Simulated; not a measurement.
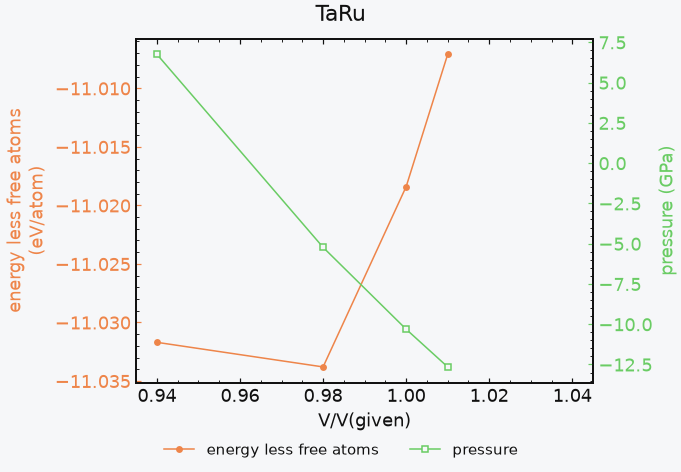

The plot gives the computed energy less free atoms and pressure against V/V(given) for TaRu, space group P4/mmm (No. 123).

Cell as given: a = 3.053 Å, b = 3.053 Å, c = 3.389 Å, α = 90.00°, β = 90.00°, γ = 90.00°; 2 atoms.

Method: periodic Kohn-Sham DFT of a crystal at fixed atoms, scaled to the stated factor times the given cell; pressure positive in compression, energy less spherical unpolarised free atoms. Level: LDA.

- method: all-electron LAPW
- relativity: scalar
- k mesh: 11×11×10
- occupations: Fermi–Dirac
- smearing width: 0.05 eV
- basis error target: 0.5 (meV/atom)
- nucleus: Gaussian

V(given) is 15.79 Å³/atom.

The point at V/V(given) 1.04 is left out of the plot. What does the calculation give there?

```json
{"V/V(given)": "1.04", "energy less free atoms (eV/atom)": "-10.9601", "pressure (GPa)": "-18.9"}
```

Note: no spin-orbit coupling on heavy atoms; shape and atomic fractions are frozen while scaling, which makes layered, chain and framework solids too stiff.

Time and hardware: 5 timed runs behind this (inputs of 2 atoms) needed 71 to 83 s of wall time each (median 72 s), on one thread of Arm Neoverse V2. Launch command: `dft run input.yaml --threads 1 --pin off --max-ram 3072MiB --backend cpu --events-out ev --progress --plain --runs-dir out`. The hosts were shared, and the program was a development build.
